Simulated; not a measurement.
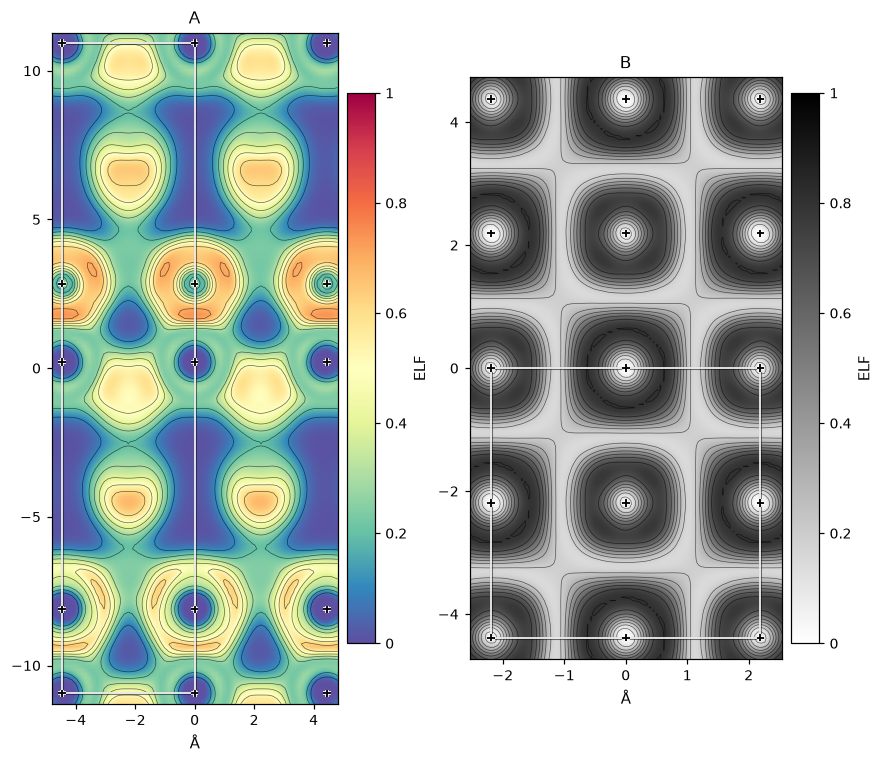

The ELF of 2 systems, each on a plane through atoms (crosses mark nuclei in the plane).

All numbers below come from DFT PBEsol, scalar-relativistic, plane waves, PAW.

System 1: NbN, the (100) plane of the conventional cell. Space group Fm-3m.

System 2: In2SbAs, the (100) plane of the conventional cell. Space group R3m; a cell that goes back to a database of computed crystals (as listed there, or changed since), not necessarily the ambient phase.

```
In Sb As
1.0
     4.45774    0.00000    0.00000
    -2.22887    3.86051    0.00000
     0.00000    0.00000   21.87212
In Sb As
6 3 3
Direct
  0.00000 0.00000 0.00495
  0.33333 0.66667 0.16198
  0.66667 0.33333 0.33828
  0.00000 0.00000 0.49531
  0.33333 0.66667 0.67162
  0.66667 0.33333 0.82865
  0.33333 0.66667 0.29097
  0.00000 0.00000 0.62431
  0.66667 0.33333 0.95764
  0.00000 0.00000 0.12543
  0.66667 0.33333 0.45877
  0.33333 0.66667 0.79210
```

> Match each panel to its system.

Panel A is system 2, In2SbAs: the plane holds In, Sb and As. In–As (2.64 Å): the ELF peaks at about 0.75 between the atoms. Panel B is system 1, NbN: the plane holds Nb and N. Nb–N (2.19 Å): the ELF peaks at about 0.80 in the valence shell of N, 0.6 Å from its nucleus, and drops to about 0.15 between the two atoms; no localised pair shows between them.

Wall times: PBEsol cell relaxation (2 atoms), 14 s on one thread of Arm Neoverse V1; PBEsol single point (12 atoms), 94 s on one thread of Intel Xeon 6975P-C (Granite Rapids). The times give a sense of scale, and aren't a controlled comparison. The hosts were shared with other jobs. The program was a development build.
